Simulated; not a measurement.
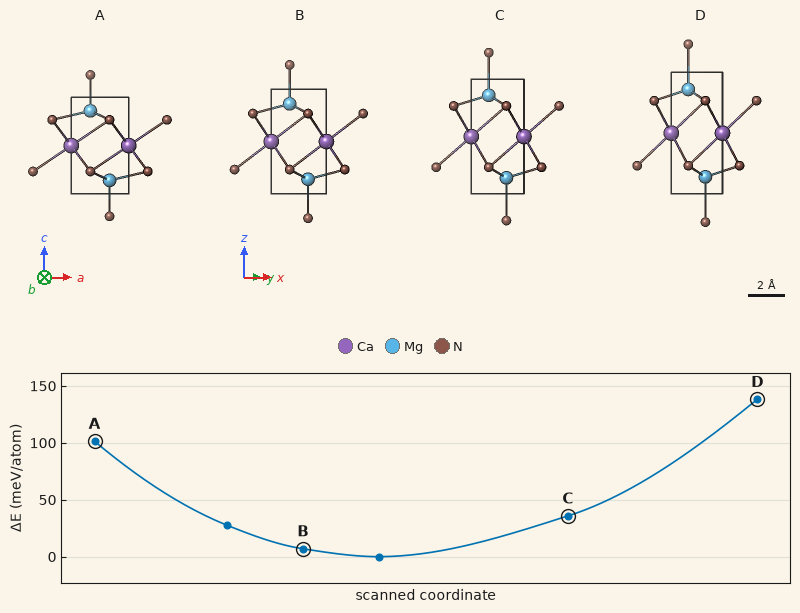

Frames of a one-coordinate scan of crystalline CaMg₂N₂ (P-3m1). x, y and z are the Cartesian axes of the input. Style: ball-and-stick. Shown: the cell of the calculation, along the b axis.

Theory: DFT PBE, scalar-relativistic, plane waves, PAW. (plane-wave cutoff 420 eV; k-point mesh 12 × 12 × 6; occupations gaussian; smearing width 0.05 eV; no spin polarisation). Energies (free energies at the smearing named) are counted from the cell as listed in its source, which wasn't relaxed.

Question: Which coordinate changes from frame to frame?

Answer: The ratio of the cell's length along z to its lengths across, counted as 1 for the reference, is changed at fixed volume (a c/a path), with the atoms kept at their fractional coordinates. In the frames the relative ratio is 0.85 (A), 0.96 (B), 1.10 (C), 1.20 (D). Of the computed points the lowest is at the relative ratio 1.00, 0.0 meV/atom. The end points stand at 101.3 meV/atom (0.85) and 138.1 meV/atom (1.20). The unrelaxed reference is under a pressure of 2.2 GPa. The distortion keeps the space group P-3m1. At the relative ratio 1.20 the cell of the drawing goes a 3.537 → 3.328 Å, b 3.537 → 3.328 Å, c 6.059 → 6.842 Å.

Timing: 6 of the runs behind this (PBE single point; inputs of 5 atoms) took 3.6 to 5.2 s of wall time each (median 3.9 s), on one thread (processor not recorded). The program was a development build.
